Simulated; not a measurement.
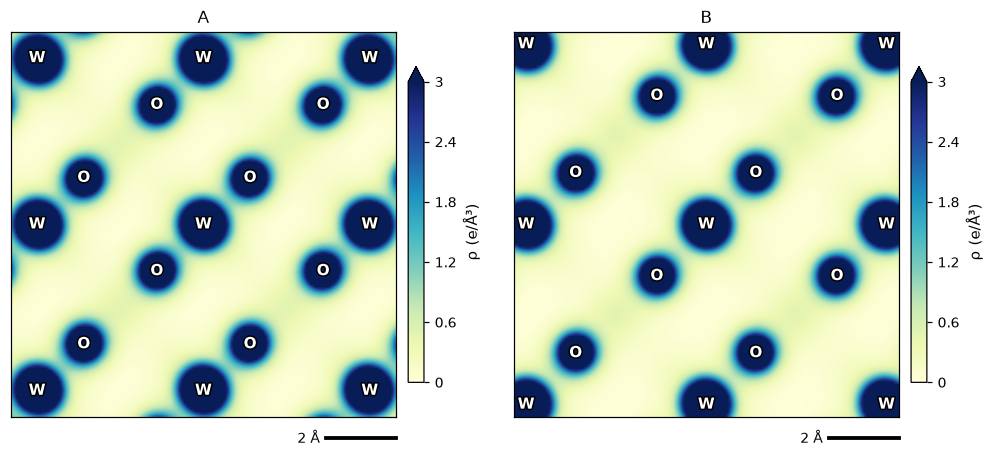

WO$_{2}$. The valence charge density (pseudo) of two cells that differ in size and shape, on the (001) plane of each (indices in the axes of the calculation cell), at one length scale and on one colour scale; one has 9.9 and the other 11.6 Å³ an atom.

These are results of DFT LDA, scalar-relativistic, plane waves, PAW, not measurements.

Core electrons are frozen (PAW), and the valence fields are smoothed inside the atomic spheres.

**Which is the denser cell? Describe the effect of the change.**

Panel A is the smaller cell, by 15 % in volume. From the larger cell to the smaller, the shortest W–O contact goes from 2.03 to 1.87 Å, and the density at its midpoint from 0.78 to 1.1 e/Å³; the pressure goes from −22 to 34 GPa.

PAW datasets: the set soft_1.

Cost: of two timed runs behind this (LDA single point; inputs of 6 atoms), the shorter took 5 s of wall time and the longer 9.6 s, on 4 threads of Arm Neoverse V2. The hosts were shared with other jobs. The program was a development build.
